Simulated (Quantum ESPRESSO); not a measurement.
# La (Im-3m) in Quantum ESPRESSO: settings compared

The runs below take La through phonon dispersion, with LDA, PBE, PBEsol.

Everything below comes from runs of Quantum ESPRESSO 7.5. Logs are shortened: lines on timing, memory, paths and dates and some standing lists are left out, and cuts for length are marked.

### Step 1. The crystal as given

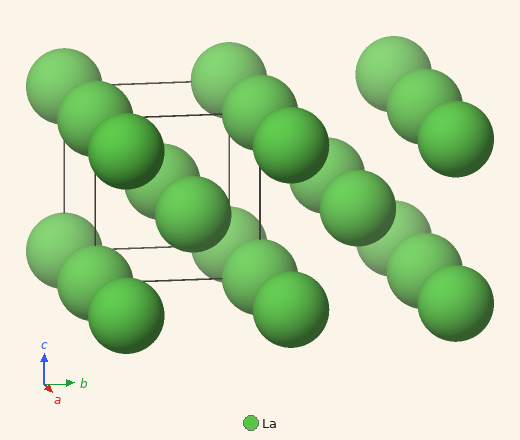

The structure, seen slightly off an axis (lanthanum green).

This isn't the form of La at room conditions, which is double hcp.

### Step 2. Phonon dispersion, LDA

pw.in reads:

```
&CONTROL
  calculation = 'scf'
  prefix = 'pwscf'
  outdir = './tmp'
  pseudo_dir = './pseudo'
  tprnfor = .true.
  tstress = .true.
  disk_io = 'low'
/
&SYSTEM
  ibrav = 0
  nat = 1
  ntyp = 1
  ecutwfc = 45
  ecutrho = 360
  nbnd = 11
  occupations = 'smearing'
  smearing = 'mv'
  degauss = 0.01469973
/
&ELECTRONS
  conv_thr = 2d-10
  electron_maxstep = 120
  mixing_beta = 0.5
/
ATOMIC_SPECIES
La   138.9055 la_lda_v1.uspp.F.UPF
CELL_PARAMETERS angstrom
  -2.1238310710    2.1238310710    2.1238310710
   2.1238310710   -2.1238310710    2.1238310710
   2.1238310710    2.1238310710   -2.1238310710
ATOMIC_POSITIONS angstrom
La     0.0000000000    0.0000000000    0.0000000000
K_POINTS automatic
10 10 10 0 0 0
```

relax.in reads:

```
&CONTROL
  calculation = 'vc-relax'
  prefix = 'pwscf'
  outdir = './tmp'
  pseudo_dir = './pseudo'
  tprnfor = .true.
  tstress = .true.
  disk_io = 'low'
  nstep = 40
  forc_conv_thr = 0.0001
  etot_conv_thr = 1d-06
/
&SYSTEM
  ibrav = 0
  nat = 1
  ntyp = 1
  ecutwfc = 45
  ecutrho = 360
  nbnd = 11
  occupations = 'smearing'
  smearing = 'mv'
  degauss = 0.01469973
/
&ELECTRONS
  conv_thr = 2d-10
  electron_maxstep = 120
  mixing_beta = 0.5
/
&IONS
  ion_dynamics = 'bfgs'
/
&CELL
  cell_dynamics = 'bfgs'
  press = 0
  press_conv_thr = 0.2
/
ATOMIC_SPECIES
La   138.9055 la_lda_v1.uspp.F.UPF
CELL_PARAMETERS angstrom
  -2.1238310710    2.1238310710    2.1238310710
   2.1238310710   -2.1238310710    2.1238310710
   2.1238310710    2.1238310710   -2.1238310710
ATOMIC_POSITIONS angstrom
La     0.0000000000    0.0000000000    0.0000000000
K_POINTS automatic
10 10 10 0 0 0
```

scf2.in reads:

```
&CONTROL
  calculation = 'scf'
  prefix = 'pwscf'
  outdir = './tmp'
  pseudo_dir = './pseudo'
  tprnfor = .true.
  tstress = .true.
  disk_io = 'low'
/
&SYSTEM
  ibrav = 0
  nat = 1
  ntyp = 1
  ecutwfc = 45
  ecutrho = 360
  nbnd = 11
  occupations = 'smearing'
  smearing = 'mv'
  degauss = 0.01469973
/
&ELECTRONS
  conv_thr = 1d-13
  electron_maxstep = 120
  mixing_beta = 0.5
  startingpot = 'file'
  startingwfc = 'file'
/
ATOMIC_SPECIES
La   138.9055 la_lda_v1.uspp.F.UPF
CELL_PARAMETERS angstrom
  -2.0242330610    2.0242330610    2.0242330610
   2.0242330610   -2.0242330610    2.0242330610
   2.0242330610    2.0242330610   -2.0242330610
ATOMIC_POSITIONS angstrom
La     0.0000000000    0.0000000000    0.0000000000
K_POINTS automatic
10 10 10 0 0 0
```

ph.in reads:

```
phonon_bands of La
&INPUTPH
  prefix = 'pwscf'
  outdir = './tmp'
  tr2_ph = 1d-18
  fildyn = 'dyn'
  niter_ph = 90
  alpha_mix(1) = 0.4
  ldisp = .true.
  nq1 = 2
  nq2 = 2
  nq3 = 2
/
```

q2r.in reads:

```
&INPUT
  fildyn = 'dyn'
  zasr = 'crystal'
  flfrc = 'fc'
/
```

matdyn.in reads:

```
&INPUT
  asr = 'crystal'
  flfrc = 'fc'
  flfrq = 'freq'
  q_in_cryst_coord = .true.
  flvec = ' '
/
80
 0.0000000000  0.0000000000  0.0000000000
 0.0312500000 -0.0312500000  0.0312500000
 0.0625000000 -0.0625000000  0.0625000000
 0.0937500000 -0.0937500000  0.0937500000
 0.1250000000 -0.1250000000  0.1250000000
 0.1562500000 -0.1562500000  0.1562500000
 0.1875000000 -0.1875000000  0.1875000000
 0.2187500000 -0.2187500000  0.2187500000
 0.2500000000 -0.2500000000  0.2500000000
 0.2812500000 -0.2812500000  0.2812500000
 0.3125000000 -0.3125000000  0.3125000000
 0.3437500000 -0.3437500000  0.3437500000
 0.3750000000 -0.3750000000  0.3750000000
 0.4062500000 -0.4062500000  0.4062500000
 0.4375000000 -0.4375000000  0.4375000000
 0.4687500000 -0.4687500000  0.4687500000
 0.5000000000 -0.5000000000  0.5000000000
 0.4545454545 -0.4545454545  0.5000000000
 0.4090909091 -0.4090909091  0.5000000000
 0.3636363636 -0.3636363636  0.5000000000
 0.3181818182 -0.3181818182  0.5000000000
 0.2727272727 -0.2727272727  0.5000000000
 0.2272727273 -0.2272727273  0.5000000000
 0.1818181818 -0.1818181818  0.5000000000
 0.1363636364 -0.1363636364  0.5000000000
 0.0909090909 -0.0909090909  0.5000000000
 0.0454545455 -0.0454545455  0.5000000000
 0.0000000000  0.0000000000  0.5000000000
 0.0000000000  0.0000000000  0.4583333333
 0.0000000000  0.0000000000  0.4166666667
 0.0000000000  0.0000000000  0.3750000000
 0.0000000000  0.0000000000  0.3333333333
 0.0000000000  0.0000000000  0.2916666667
 0.0000000000  0.0000000000  0.2500000000
 0.0000000000  0.0000000000  0.2083333333
 0.0000000000  0.0000000000  0.1666666667
 0.0000000000  0.0000000000  0.1250000000
 0.0000000000  0.0000000000  0.0833333333
 0.0000000000  0.0000000000  0.0416666667
 0.0000000000  0.0000000000  0.0000000000
 0.0166666667  0.0166666667  0.0166666667
 0.0333333333  0.0333333333  0.0333333333
 0.0500000000  0.0500000000  0.0500000000
 0.0666666667  0.0666666667  0.0666666667
 0.0833333333  0.0833333333  0.0833333333
 0.1000000000  0.1000000000  0.1000000000
 0.1166666667  0.1166666667  0.1166666667
 0.1333333333  0.1333333333  0.1333333333
 0.1500000000  0.1500000000  0.1500000000
 0.1666666667  0.1666666667  0.1666666667
 0.1833333333  0.1833333333  0.1833333333
 0.2000000000  0.2000000000  0.2000000000
 0.2166666667  0.2166666667  0.2166666667
 0.2333333333  0.2333333333  0.2333333333
 0.2500000000  0.2500000000  0.2500000000
 0.2666666667  0.2000000000  0.2666666667
 0.2833333333  0.1500000000  0.2833333333
 0.3000000000  0.1000000000  0.3000000000
 0.3166666667  0.0500000000  0.3166666667
 0.3333333333  0.0000000000  0.3333333333
 0.3500000000 -0.0500000000  0.3500000000
 0.3666666667 -0.1000000000  0.3666666667
 0.3833333333 -0.1500000000  0.3833333333
 0.4000000000 -0.2000000000  0.4000000000
 0.4166666667 -0.2500000000  0.4166666667
 0.4333333333 -0.3000000000  0.4333333333
 0.4500000000 -0.3500000000  0.4500000000
 0.4666666667 -0.4000000000  0.4666666667
 0.4833333333 -0.4500000000  0.4833333333
 0.5000000000 -0.5000000000  0.5000000000
 0.2500000000  0.2500000000  0.2500000000
 0.2222222222  0.2222222222  0.2777777778
 0.1944444444  0.1944444444  0.3055555556
 0.1666666667  0.1666666667  0.3333333333
 0.1388888889  0.1388888889  0.3611111111
 0.1111111111  0.1111111111  0.3888888889
 0.0833333333  0.0833333333  0.4166666667
 0.0555555556  0.0555555556  0.4444444444
 0.0277777778  0.0277777778  0.4722222222
 0.0000000000  0.0000000000  0.5000000000
```

matdyn_dos.in reads:

```
&INPUT
  asr = 'crystal'
  flfrc = 'fc'
  dos = .true.
  fldos = 'phdos'
  nk1 = 15
  nk2 = 15
  nk3 = 15
  deltaE = 0.5
  flvec = ' '
  flfrq = ' '
/
```

matdyn_mesh.in reads:

```
&INPUT
  asr = 'crystal'
  flfrc = 'fc'
  flfrq = 'mesh'
  q_in_cryst_coord = .true.
  flvec = ' '
/
1000
 0.05000000  0.05000000  0.05000000
 0.05000000  0.05000000  0.15000000
 0.05000000  0.05000000  0.25000000
[... 997 further points of the even 10 x 10 x 10 mesh, shifted by half a step ...]
```

Potentials or basis: GBRV 1.5 LDA.

Command:

```
$ OMP_NUM_THREADS=1 pw.x -in pw.in > pw.out
$ OMP_NUM_THREADS=1 pw.x -in relax.in > relax.out
$ OMP_NUM_THREADS=1 pw.x -in scf2.in > scf2.out
$ OMP_NUM_THREADS=1 ph.x -in ph.in > ph.out
$ OMP_NUM_THREADS=1 q2r.x -in q2r.in > q2r.out
$ OMP_NUM_THREADS=1 matdyn.x -in matdyn.in > matdyn.out
$ OMP_NUM_THREADS=1 matdyn.x -in matdyn_dos.in > matdyn_dos.out
$ OMP_NUM_THREADS=1 matdyn.x -in matdyn_mesh.in > matdyn_mesh.out
```

pw.out:

```text
This program is part of the open-source Quantum ESPRESSO suite
     for quantum simulation of materials; please cite
[... 9 lines left out ...]
     --------------------
     sticks:   dense  smooth     PW     G-vecs:    dense   smooth      PW
     Sum        1299     649    233                29797    10473    2315

     Using Slab Decomposition

     bravais-lattice index     =            0
     lattice parameter (alat)  =       6.9515  a.u.
     unit-cell volume          =     258.5928 (a.u.)^3
     number of atoms/cell      =            1
     number of atomic types    =            1
     number of electrons       =        11.00
     number of Kohn-Sham states=           11
     kinetic-energy cutoff     =      45.0000  Ry
     charge density cutoff     =     360.0000  Ry
     scf convergence threshold =      2.0E-10
     mixing beta               =       0.5000
     number of iterations used =            8  plain     mixing
     Exchange-correlation= SLA  PZ   NOGX NOGC
                           (   1   1   0   0   0   0   0)

     celldm(1)=   6.951515  celldm(2)=   0.000000  celldm(3)=   0.000000
     celldm(4)=   0.000000  celldm(5)=   0.000000  celldm(6)=   0.000000

     crystal axes: (cart. coord. in units of alat)
               a(1) = (  -0.577350   0.577350   0.577350 )
               a(2) = (   0.577350  -0.577350   0.577350 )
               a(3) = (   0.577350   0.577350  -0.577350 )

     reciprocal axes: (cart. coord. in units 2 pi/alat)
               b(1) = ( -0.000000  0.866025  0.866025 )
               b(2) = (  0.866025 -0.000000  0.866025 )
               b(3) = (  0.866025  0.866025  0.000000 )

     PseudoPot. # 1 for La read from file:
     la_lda_v1.uspp.F.UPF
     Pseudo is Ultrasoft + core correction, Zval = 11.0
     Generated by new atomic code, or converted to UPF format
     Using radial grid of  995 points,  8 beta functions with:
                l(1) =   0
                l(2) =   0
                l(3) =   1
                l(4) =   1
                l(5) =   2
                l(6) =   2
                l(7) =   3
                l(8) =   3
     Q(r) pseudized with  8 coefficients,  rinner =    1.700   1.700   1.700
                                                       1.700   1.700   1.700
                                                       1.700

     atomic species   valence    mass     pseudopotential
     La               11.00   138.90550     La( 1.00)

     48 Sym. Ops., with inversion, found

   Cartesian axes

     site n.     atom                  positions (alat units)
         1        La     tau(   1) = (   0.0000000   0.0000000   0.0000000  )

     number of k points=    47  Marzari-Vanderbilt smearing, width (Ry)=  0.0147
                       cart. coord. in units 2pi/alat
        k(    1) = (   0.0000000   0.0000000   0.0000000), wk =   0.0020000
        k(    2) = (   0.0866025   0.0866025   0.0000000), wk =   0.0240000
        k(    3) = (   0.1732051   0.1732051   0.0000000), wk =   0.0240000
        k(    4) = (   0.2598076   0.2598076   0.0000000), wk =   0.0240000
        k(    5) = (   0.3464102   0.3464102   0.0000000), wk =   0.0240000
        k(    6) = (  -0.4330127  -0.4330127   0.0000000), wk =   0.0120000
[... 39 lines left out ...]
        k(   46) = (  -0.8660254  -0.0866025  -0.0866025), wk =   0.0240000
        k(   47) = (  -0.8660254  -0.8660254  -0.8660254), wk =   0.0020000

     Dense  grid:    29797 G-vectors     FFT dimensions: (  45,  45,  45)

     Smooth grid:    10473 G-vectors     FFT dimensions: (  30,  30,  30)

     Check: negative core charge=   -0.000001

     Initial potential from superposition of free atoms

     starting charge      10.9713, renormalised to      11.0000

     negative rho (up, down):  8.315E-02 0.000E+00
     Starting wfcs are   20 randomized atomic wfcs

     Self-consistent Calculation

     iteration #  1     ecut=    45.00 Ry     beta= 0.50
     Davidson diagonalization with overlap
     ethr =  1.00E-02,  avg # of iterations =  1.7

     Threshold (ethr) on eigenvalues was too large:
     Diagonalizing with lowered threshold

     Davidson diagonalization with overlap
     ethr =  2.42E-05,  avg # of iterations =  4.4

     negative rho (up, down):  7.409E-02 0.000E+00

     total energy              =    -102.19772861 Ry
     estimated scf accuracy    <       0.00453371 Ry

     iteration #  2     ecut=    45.00 Ry     beta= 0.50
     Davidson diagonalization with overlap
     ethr =  4.12E-05,  avg # of iterations =  1.9
[... 78 lines left out ...]
     iteration # 11     ecut=    45.00 Ry     beta= 0.50
     Davidson diagonalization with overlap
     ethr =  3.82E-12,  avg # of iterations =  3.4

     negative rho (up, down):  6.470E-02 0.000E+00

     End of self-consistent calculation

          k = 0.0000 0.0000 0.0000 (  1289 PWs)   bands (ev):

   -22.4186  -5.3321  -5.3321  -5.3321   7.3270  12.0206  12.0206  12.0206
    12.0989  12.0989  12.0989

          k = 0.0866 0.0866 0.0000 (  1334 PWs)   bands (ev):

   -22.4015  -5.4685  -5.3723  -5.3336   7.6286  11.6454  11.6542  12.0885
    12.1307  12.3419  12.3556
[... 8 lines left out ...]
   -22.2998  -6.1963  -5.5983  -5.3429   8.8936  10.7784  11.3533  12.0744
    12.3648  12.4829  12.6223

          k = 0.3464 0.3464 0.0000 (  1316 PWs)   bands (ev):

   -22.2533  -6.4911  -5.6948  -5.3473   8.8815  10.5040  11.9805  12.0915
    12.4012  12.5702  12.6666

          k =-0.4330-0.4330 0.0000 (  1312 PWs)   bands (ev):

   -22.2353  -6.5997  -5.7310  -5.3490   8.8091  10.4079  12.1008  12.1689
    12.4121  12.6628  12.6797

          k = 0.1732 0.0866 0.0866 (  1323 PWs)   bands (ev):

   -22.3705  -5.7014  -5.4190  -5.3659   8.1590  11.2903  11.3304  12.0752
    12.2605  12.4631  12.4637

          k = 0.2598 0.1732 0.0866 (  1327 PWs)   bands (ev):
[... 71 lines left out ...]
   -22.3410  -5.8111  -5.5180  -5.4381   8.6253  11.2109  11.3486  11.8181
    12.1862  12.5166  12.5753

          k = 0.5196 0.3464 0.3464 (  1307 PWs)   bands (ev):

   -22.2204  -6.1588  -6.1588  -5.6216  10.1143  11.2284  11.2284  12.3392
    12.4714  12.4715  12.6698

          k =-0.0000-0.1732 0.3464 (  1324 PWs)   bands (ev):

   -22.2859  -6.1783  -5.6432  -5.4387   9.1677  11.0009  11.0446  12.0148
    12.3180  12.4606  12.6401

          k = 0.0866-0.0866 0.3464 (  1330 PWs)   bands (ev):

   -22.2928  -6.0569  -5.6441  -5.5018   9.2943  10.7562  11.3555  11.8217
    12.2733  12.4610  12.6159

          k = 0.0000-0.2598 0.4330 (  1316 PWs)   bands (ev):
[... 36 lines left out ...]
   -22.2222  -6.1855  -5.9700  -5.7991  10.6789  10.7050  11.4230  12.3644
    12.5168  12.5308  12.5809

          k = 0.0000 0.0000 0.3464 (  1325 PWs)   bands (ev):

   -22.3003  -5.8819  -5.6274  -5.6274   9.2723  10.8990  11.6039  11.6039
    12.0931  12.4773  12.6289

          k =-0.0000-0.0866 0.4330 (  1320 PWs)   bands (ev):

   -22.2493  -6.1369  -5.7579  -5.6734   9.7895  10.4134  11.5358  11.8580
    12.2213  12.3565  12.6791

          k = 0.0000-0.1732 0.5196 (  1316 PWs)   bands (ev):

   -22.2074  -6.3747  -5.8600  -5.6652   9.6211  10.5852  11.3895  11.8008
    12.3328  12.4566  12.7176

          k = 0.0866-0.0866 0.5196 (  1315 PWs)   bands (ev):
[... 11 lines left out ...]
   -22.1776  -6.3649  -6.0411  -5.7192   9.7029  10.2470  11.2340  12.0684
    12.3245  12.4653  12.7588

          k =-0.6928-0.1732-0.1732 (  1304 PWs)   bands (ev):

   -22.1661  -6.2459  -6.2459  -5.7186   9.9268   9.9268  11.0301  12.2703
    12.3878  12.3878  12.7991

          k =-0.0000-0.0000 0.5196 (  1320 PWs)   bands (ev):

   -22.2034  -6.1371  -5.8944  -5.8944   9.8278  10.0895  11.9757  11.9757
    12.1554  12.2205  12.7230

          k = 0.0000-0.0866 0.6062 (  1313 PWs)   bands (ev):

   -22.1659  -6.2690  -6.0010  -5.9291   9.4761   9.8985  11.9646  11.9950
    12.2809  12.3703  12.7689

          k =-0.8660-0.1732-0.1732 (  1320 PWs)   bands (ev):
[... 16 lines left out ...]
   -22.1188  -6.2345  -6.1518  -6.1192   8.9849   9.0667  12.2032  12.2756
    12.3441  12.3938  12.8371

          k =-0.8660-0.8660-0.8660 (  1312 PWs)   bands (ev):

   -22.1063  -6.1933  -6.1933  -6.1933   8.8210   8.8210  12.2257  12.3725
    12.3725  12.3725  12.8558

     the Fermi energy is    10.6329 ev

!    total energy              =    -102.19811392 Ry
     estimated scf accuracy    <          6.4E-13 Ry
     smearing contrib. (-TS)   =      -0.00167699 Ry
     internal energy E=F+TS    =    -102.19643694 Ry

     The total energy is F=E-TS. E is the sum of the following terms:
     one-electron contribution =      -5.97552202 Ry
     hartree contribution      =       7.44760155 Ry
     xc contribution           =     -48.80969757 Ry
     ewald contribution        =     -54.85881890 Ry

     convergence has been achieved in  11 iterations

     negative rho (up, down):  6.470E-02 0.000E+00

     Forces acting on atoms (cartesian axes, Ry/au):

     atom    1 type  1   force =     0.00000000    0.00000000    0.00000000

     Total force =     0.000000     Total SCF correction =     0.000000

     Computing stress (Cartesian axis) and pressure

     negative rho (up, down):  6.470E-02 0.000E+00
          total   stress  (Ry/bohr**3)                   (kbar)     P=      -36.37
  -0.00024726   0.00000000   0.00000000          -36.37        0.00        0.00
   0.00000000  -0.00024726  -0.00000000            0.00      -36.37       -0.00
  -0.00000000  -0.00000000  -0.00024726           -0.00       -0.00      -36.37

=------------------------------------------------------------------------------=
   JOB DONE.
=------------------------------------------------------------------------------=
```

Run time: 13 min. Hardware: 1 thread of Arm Neoverse V1, shared host; peak memory 0.32 GiB.

What came out:

```yaml
Free_energy: -1390.5401 eV
Relaxed_volume: 33.18 Å³/atom
Relaxed_cell: a = 3.506 Å, b = 3.506 Å, c = 3.506 Å, α = 109.47°, β = 109.47°, γ = 109.47°
Space_group_after_relaxing_to_0.05_Å: Im-3m (No. 229)
Pressure_after_relaxing: 0.0 GPa
Band_gap_on_the_k_mesh: none (metal or under the smearing width)
Highest_phonon_frequency: 57 cm⁻¹
Most_unstable_mode: 63i cm⁻¹
```

The path:
```
step  energy change (eV)  largest force (eV/Å)  pressure (GPa)  volume (Å³)
   1              0.0000                0.0000           -3.64        38.32
   2             -0.0152                0.0000           -3.27        37.61
   3             -0.0344                0.0000           -2.65        36.57
   4             -0.0547                0.0000           -1.60        35.04
   5             -0.0640                0.0000            0.22        32.95
   6             -0.0642                0.0000           -0.01        33.19
   7             -0.0642                0.0000            0.00        33.18
```

Final structure:
```xyz
1
Lattice="-2.0242 2.0242 2.0242 2.0242 -2.0242 2.0242 2.0242 2.0242 -2.0242" Properties=species:S:1:pos:R:3 pbc="T T T"
La    0.0000    0.0000    0.0000
```

Phonon frequencies in cm⁻¹ (negative: imaginary):
| q point | frequencies |
| --- | --- |
| (0.000, 0.000, 0.000) | 0 0 0 |
| (0.219, -0.219, 0.219) | -26 -26 24 |
| (0.438, -0.438, 0.438) | 53 53 55 |
| (0.273, -0.273, 0.500) | 21 28 47 |
| (0.000, 0.000, 0.458) | -57 -50 29 |
| (0.000, 0.000, 0.167) | -29 -25 14 |
| (0.050, 0.050, 0.050) | -21 -21 11 |
| (0.167, 0.167, 0.167) | -55 -55 -27 |
| (0.283, 0.150, 0.283) | -62 -52 -52 |
| (0.400, -0.200, 0.400) | -19 37 37 |
| (0.250, 0.250, 0.250) | -57 -57 -57 |
| (0.056, 0.056, 0.444) | -58 -51 22 |

Phonon frequencies at the corners of the path (cm⁻¹, interpolated; i marks imaginary ones):
| point | frequencies |
| --- | --- |
| Γ | 0 0 0 |
| H | 57 57 57 |
| N | 57i 50i 29 |
| P | 57i 57i 57i |

Phonon states per cell in windows of 10 cm⁻¹ (negative: imaginary):
```
from (cm⁻¹)  total
        -70   0.06
        -60   0.43
        -50   0.57
        -40   0.44
        -30   0.25
        -20   0.11
        -10   0.08
          0   0.10
         10   0.23
         20   0.32
         30   0.22
         40   0.14
         50   0.04
```

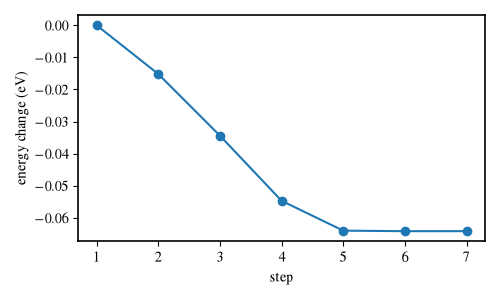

Energy along the run.

Caveat: some modes are imaginary; the q mesh is small, so phonon branches between its points and thermal values are rough. The run has no spin-orbit coupling, so splittings on La are missing.

(Continued in part 2 of 3.)
